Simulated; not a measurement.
Start from this file.

Space group Amm2 (No. 38). a = 4.031 Å, b = 5.741 Å, c = 5.759 Å, α = 90.00°, β = 90.00°, γ = 90.00°
| atom | site | symmetry | x | y | z |
| --- | --- | --- | --- | --- | --- |
| Ba | 2b | mm2 | 0.5000 | 0.0000 | 0.0000 |
| Ti | 2a | mm2 | 0.0000 | 0.0000 | 0.4921 |
| O | 2b | mm2 | 0.5000 | 0.0000 | 0.5079 |
| O | 4d | m.. | 0.0000 | 0.2456 | 0.2519 |

Q: Summarise the structure in words.

A: The structure is one of BaTiO3. Strictly the space group is Amm2 (No. 38, within 0.01 Å). It is a distorted form of a primitive cubic structure, space group Pm-3m (No. 221) within 0.25 Å: cubic perovskite. The cell has 10 atoms, namely 2 Ba, 2 Ti, 6 O. Around each Ba lie twelve O in a cuboctahedral arrangement at 2.83 to 2.92 Å. Around each Ti lie six O in an octahedral arrangement at 1.98 to 2.09 Å. The neighbours of O are four Ba and two Ti in a distorted octahedral arrangement (2.83 to 2.92 Å to Ba, 1.98 to 2.09 Å to Ti). The bonds build a three-dimensional framework.

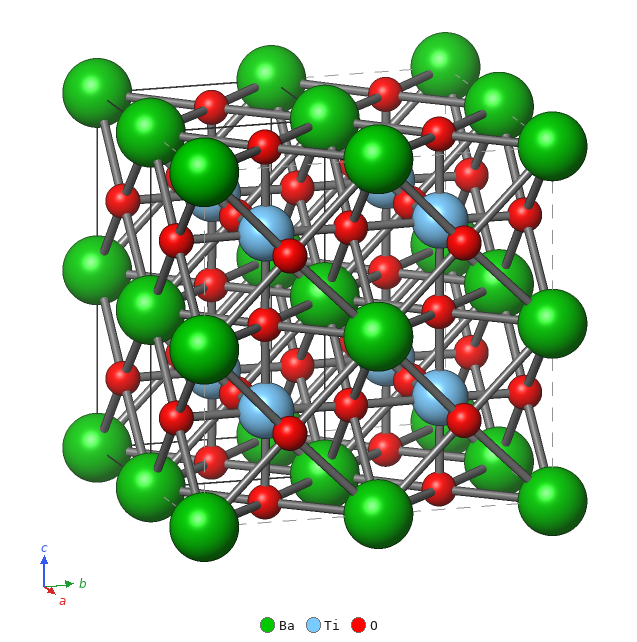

Crystal structure, ball-and-stick style, seen slightly off an axis. The solid frame is a single unit cell within a 2×2×1 block. Colours: barium green, titanium blue, oxygen red.

Provenance: a structure as deposited in the Crystallography Open Database, scaled to 103.6 % of the listed volume; not relaxed. A calculation with the program used it as input.

At this level of theory the cell isn't at rest (stretched, at -6 GPa), so its distances can differ from those at equilibrium, the more so the softer the solid.

Timing: the run behind this (10 atoms in its input) took 65 s (wall time) on 2 threads (processor not recorded). The program was a development build.
